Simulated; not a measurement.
```yaml
crystal:
  lattice:
    - [5.00336, 0.00000, 0.00000]
    - [0.00000, 8.61168, 0.00000]
    - [-1.68469, 0.00000, 5.08048]
  atoms:
    - { symbol: W, position: [0.33784, 0.33147, 0.00907] }
    - { symbol: W, position: [0.83784, 0.83147, 0.00907] }
    - { symbol: W, position: [0.32251, 0.00000, 0.98429] }
    - { symbol: W, position: [0.82251, 0.50000, 0.98429] }
    - { symbol: W, position: [0.33784, 0.66853, 0.00907] }
    - { symbol: W, position: [0.83784, 0.16853, 0.00907] }
    - { symbol: W, position: [0.00816, 0.50000, 0.52139] }
    - { symbol: W, position: [0.50816, 0.00000, 0.52139] }
    - { symbol: N, position: [0.40619, 0.50000, 0.74986] }
    - { symbol: N, position: [0.90619, 0.00000, 0.74986] }
    - { symbol: N, position: [0.42152, 0.16650, 0.74713] }
    - { symbol: N, position: [0.92152, 0.66650, 0.74713] }
    - { symbol: N, position: [0.42152, 0.83350, 0.74713] }
    - { symbol: N, position: [0.92152, 0.33350, 0.74713] }
    - { symbol: N, position: [0.07772, 0.65815, 0.25056] }
    - { symbol: N, position: [0.57772, 0.15815, 0.25056] }
    - { symbol: N, position: [0.09633, 0.00000, 0.25293] }
    - { symbol: N, position: [0.59633, 0.50000, 0.25293] }
    - { symbol: N, position: [0.07772, 0.34185, 0.25056] }
    - { symbol: N, position: [0.57772, 0.84185, 0.25056] }
```

Space group Cm; a structure from a database of computed crystals, not necessarily the ambient phase; computed pressure about −5 GPa in this cell.

All numbers below come from DFT PBEsol, scalar-relativistic, plane waves, PAW.

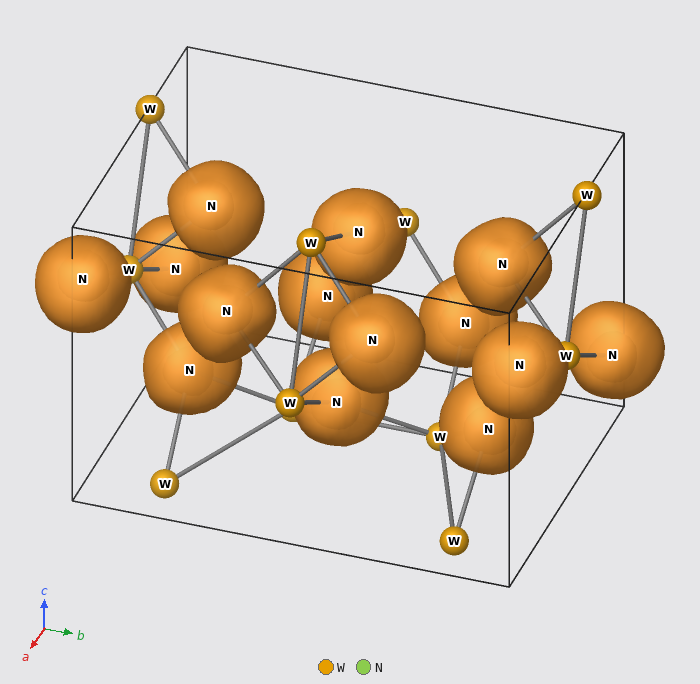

W2N3. Isosurface of the electron localisation function at 0.7 (orange), seen at an oblique angle. Core shells and regions of very low density are left out. Sticks mark near contacts.

In a PAW calculation such maps are meaningful between the atoms, not at the nuclei.

Describe the localisation domains.

The surface consists of twelve regions wrapped around N (the valence shell of each), counted in one cell of 20 atoms. Regions shared between cells count once. Along the contacts the grid gives the following. W–N (1.98 Å): the ELF peaks at about 0.80 in the valence shell of N, 0.6 Å from its nucleus, and drops to about 0.25 between the two atoms. W–W (2.73 Å): the ELF is about 0.35 at the midpoint.

Cost: the PBEsol single point behind this (10 atoms in its input) needed 58 s of wall time on 2 threads of Arm Neoverse V2, with a peak memory of 0.79 GiB. Launch command: `dft run input.yaml --threads 2 --pin off --max-ram 5120MiB --backend cpu --events-out ev --progress --plain --runs-dir out`. The host was shared with other jobs. The program was a development build.
